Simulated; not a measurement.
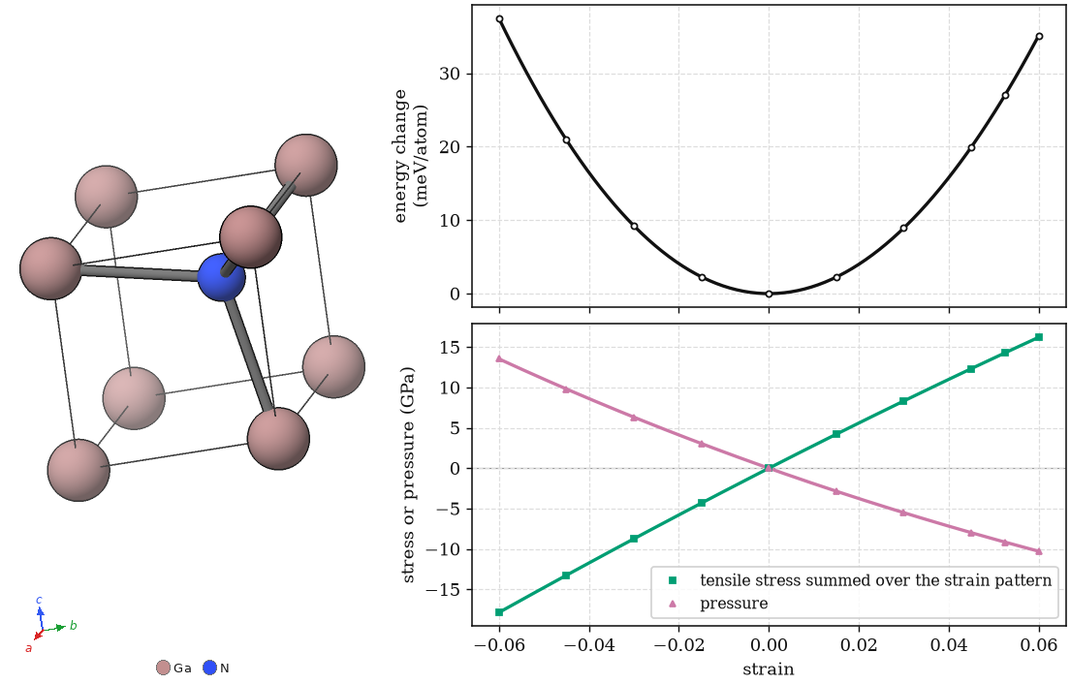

The figure shows the energy change, tensile stress summed over the strain pattern and pressure against strain for GaN, space group F-43m (No. 216). The cell is drawn beside the plot.

The given structure:
```yaml
crystal:
  lattice:
    - [0.00000, 2.24894, 2.24894]
    - [2.24894, 0.00000, 2.24894]
    - [2.24894, 2.24894, 0.00000]
  atoms:
    - { symbol: Ga, position: [0.00000, 0.00000, 0.00000] }
    - { symbol: N, position: [0.75000, 0.75000, 0.75000] }
```

How it was computed, with an electronic-structure code: homogeneous strain of a crystal along one Voigt pattern with engineering shear, fractional coordinates fixed, by plane-wave density functional theory with PAW datasets, free energies less that of the undisturbed cell, pressure positive in compression; scalar-relativistic. Level: r2SCAN, no spin polarisation.

```json
{"setting": "wave cutoff", "value": "500 eV"}
{"setting": "k mesh", "value": "10×10×10"}
{"setting": "occupations", "value": "Gaussian"}
{"setting": "smearing width", "value": "0.05 eV"}
{"setting": "k shift", "value": "(0, 0, 0) (mesh steps)"}
{"setting": "start", "value": "relaxed"}
{"setting": "strain pattern", "value": "(0, 0, 1, 0, 0, 0) (xx yy zz yz xz xy with engineering shear)"}
```

Is the given structure stable along this path?

Answer. Yes: the energy rises on both sides of the starting structure, which is therefore a minimum along this path.

Read off the course of the tensile stress summed over the strain pattern.

Answer. It rises from −17.9 GPa at strain −0.0600 to 16.2 GPa at 0.0600, and changes sign near 0.000.

The computed values:

| strain | energy change (meV/atom) | tensile stress summed over the strain pattern (GPa) | pressure (GPa) |
| --- | --- | --- | --- |
| −0.0600 | 37.47 | −17.9 | 13.5 |
| −0.0450 | 20.92 | −13.2 | 9.8 |
| −0.0300 | 9.23 | −8.7 | 6.3 |
| −0.0150 | 2.29 | −4.3 | 3.1 |
| 0.0000 | 0.00 | 0.0 | 0.0 |
| 0.0150 | 2.25 | 4.2 | −2.8 |
| 0.0300 | 8.93 | 8.3 | −5.5 |
| 0.0450 | 19.94 | 12.3 | −8.0 |
| 0.0525 | 27.02 | 14.3 | −9.1 |
| 0.0600 | 35.14 | 16.2 | −10.3 |

Run times: 10 of the runs behind this (r2SCAN single point; inputs of 2 atoms) took 5.3 to 11 s of wall time each (median 7.4 s), on one thread of Intel Xeon Platinum 8259CL (Skylake/Cascade Lake). Launch command: `dft run input.yaml --threads 1 --pin off --max-ram 2560MiB --backend cpu --events-out ev --progress --plain --runs-dir out`. The hosts were shared, so the times are rough. The program was a development build.
